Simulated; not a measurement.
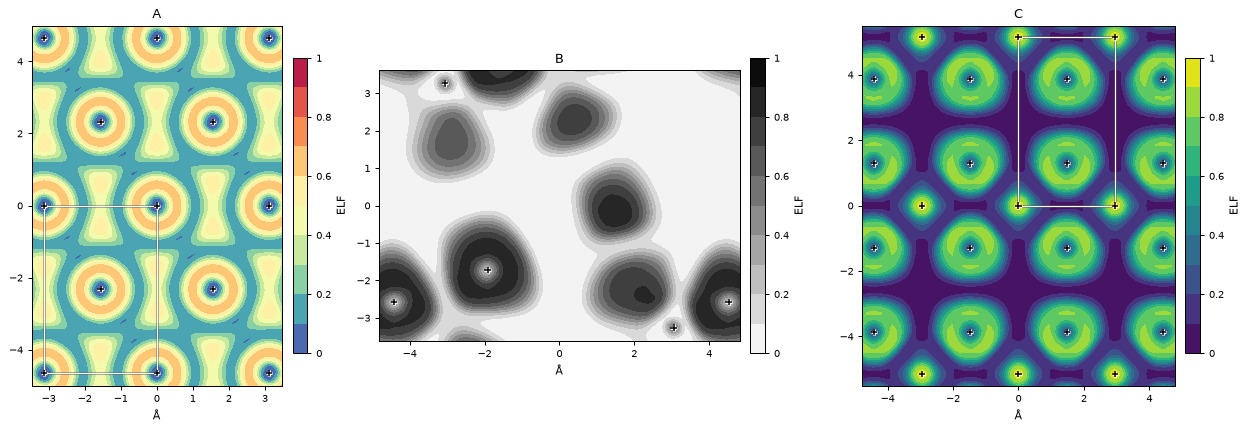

The ELF of 3 systems, each on a plane through atoms (crosses mark nuclei in the plane).

These are results of DFT r2SCAN, scalar-relativistic, plane waves, PAW, not measurements.

System 1: CuO, the (010) plane of the cell of the magnetic structure. Space group Cccm; a cell that goes back to a database of computed crystals (as listed there, or changed since), not necessarily the ambient phase; computed pressure about −5 GPa in this cell; spin-polarised.

```
Cu O
1.0
     2.08215   -2.08794    0.00000
     2.08215    2.08794    0.00000
     0.00000    0.00000    5.15126
Cu O
2 2
Direct
  0.00000 0.50000 0.00000
  0.50000 0.00000 0.50000
  0.50000 0.50000 0.25000
  0.50000 0.50000 0.75000
```

System 2: SiO₂, the (111) plane of the conventional cell. Space group I-42d; computed pressure about −4 GPa in this cell.

```xyz
12
Lattice="5.0267 0.0000 0.0000 0.0000 5.0267 0.0000 0.0000 0.0000 7.3788" Properties=species:S:1:pos:R:3 pbc="T T T"
Si    0.0000    0.0000    0.0000
Si    2.5134    2.5134    3.6894
Si    0.0000    2.5134    1.8447
Si    2.5134    0.0000    5.5341
O     1.2567    2.9759    2.7670
O     3.7701    0.4625    6.4564
O     0.4625    1.2567    0.9223
O     2.9759    3.7701    4.6117
O     3.7701    2.0509    2.7670
O     1.2567    4.5642    6.4564
O     2.0509    1.2567    4.6117
O     4.5642    3.7701    0.9223
```

System 3: Ti, the (101) plane of the conventional cell. Space group I4/mmm; computed pressure about 4 GPa in this cell; computed without spin polarisation.

```xyz
2
Lattice="2.2053 -2.2053 0.0000 2.2053 2.2053 0.0000 0.0000 0.0000 3.4402" Properties=species:S:1:pos:R:3 pbc="T T T"
Ti    0.0000    0.0000    0.0000
Ti    2.2053    0.0000    1.7201
```

Which map belongs to which system?

Answer. Panel A is system 3, Ti: the plane holds Ti. Ti–Ti (2.80 Å): the ELF is about 0.15 at the midpoint: no shared electron pair shows on this line. Panel B is system 2, SiO₂: the plane holds Si and O. Si–O (1.63 Å): the ELF peaks at about 0.85 between the atoms: a short, strongly polar bond. Panel C is system 1, CuO: the plane holds Cu and O. Cu–O (1.96 Å): the ELF peaks at about 0.85 in the valence shell of O, 0.6 Å from its nucleus, and is about 0.20 at the midpoint (no shared electron pair shows on this line).

Timing: 3 timed runs behind this (r2SCAN single point) took 21 s to 10 min of wall time each, on one thread of Arm Neoverse V1 or Arm Neoverse V2. Launch command: `dft run input.yaml --threads 1 --pin off --max-ram 2560MiB --backend cpu --events-out ev --progress --plain --runs-dir out`. The hosts were shared with other jobs. The program was a development build.
